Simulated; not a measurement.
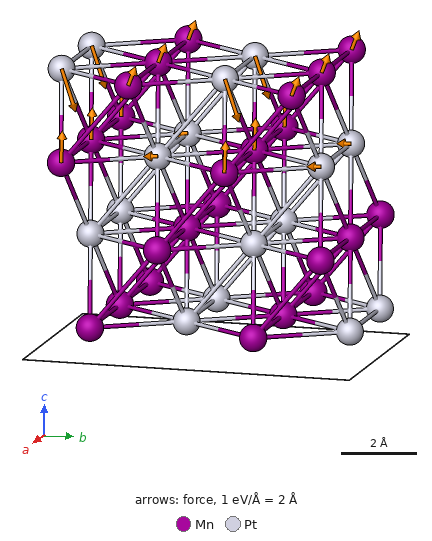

Starting geometry of a slab of composition MnPt (cut from the P4/mmm phase) with the computed forces as orange arrows. The picture is a ball-and-stick view of the 2 × 2 repeat of the cell, outlined in the plane, without the vacuum, seen slightly off an axis.

Case: clean slab, lower half held. The slab is the (1 0 1) face of MnPt. 4 atoms are held fixed.

Method: DFT PBE, scalar-relativistic, plane waves, PAW.

Input file:
```yaml
crystal:
  lattice:
    - [2.9361407942, 0.0, 0.0]
    - [0.0, 4.575727487, 0.0]
    - [0.0, 0.0, 23.7558368751]
  atoms:
    - { symbol: Mn, position: [0.0, 0.4117498512, 0.3578068011], spin: 4.26 }
    - { symbol: Pt, position: [0.5, 0.9117498512, 0.3578068011], spin: 0.47 }
    - { symbol: Mn, position: [0.0, 0.8234997025, 0.452602267], spin: 4.26 }
    - { symbol: Pt, position: [0.5, 0.3234997025, 0.452602267], spin: 0.47 }
    - { symbol: Mn, position: [0.0, 0.2352495537, 0.547397733], spin: 4.26 }
    - { symbol: Pt, position: [0.5, 0.7352495537, 0.547397733], spin: 0.47 }
    - { symbol: Mn, position: [0.0, 0.6469994049, 0.6421931989], spin: 4.26 }
    - { symbol: Pt, position: [0.5, 0.1469994049, 0.6421931989], spin: 0.47 }
basis:
  ecutwfc: 420
kpoints:
  mp_grid: { grid: [10, 6, 1] }
hamiltonian:
  xc: pbe
scf:
  occupations: { method: gaussian, width: 0.1 }
output:
  forces: true
  eigenvalues: true
  populations: true
  write_density: true
  write_potential: true
  elf: true
  volumetric_format: npy
magnetization:
  spin_polarized: true
relax:
  adjacent_minimum: "off"
  f_tol: 0.03
  max_steps: 70
  constraints: [{ sites: [0, 1, 2, 3] }]
efield:
  axis: 3
  dipole_correction: true
  ramp_width: 0.04
```

Launched with:
```bash
dft run input.yaml --threads 2 --pin off --max-ram 5120MiB --backend cpu --events-out ev --progress --plain --runs-dir out
```

> What follows when this structure is relaxed?

It isn't relaxed: the largest force vector, on Pt8, is 0.63 eV/Å. The final displacements have little in common with the starting forces (cosine between the two patterns 0.25). The largest moves, 0.74 Å, are those of Mn7 and Pt8. Pt8 goes at 83° to the normal (−c side). Largest moves by element: Pt 0.74 Å, Mn 0.74 Å. The cell stays as it was. Among the contacts that change: Pt6–Pt8 3.509 → 3.124 Å, Mn5–Mn7 2.936 → 3.260 Å, Pt4–Pt6 2.936 → 3.161 Å, Mn3–Mn5 2.936 → 3.161 Å. Over 6 geometry steps the energy falls by 0.114 eV per cell of the calculation. Largest force component left free by the constraints: 0.6 eV/Å at the start, 0.0096 eV/Å at the end. The run may lie on a higher electronic state than the lowest, so the end point isn't shown to be the ground-state structure.

Time and hardware: a run of the PBE relaxation behind this (8 atoms in its input) took 5.7 min of wall time on 2 threads of Intel Xeon 6975P-C (Granite Rapids), with a peak memory of 1.4 GiB. The host was shared, and the program was a development build.
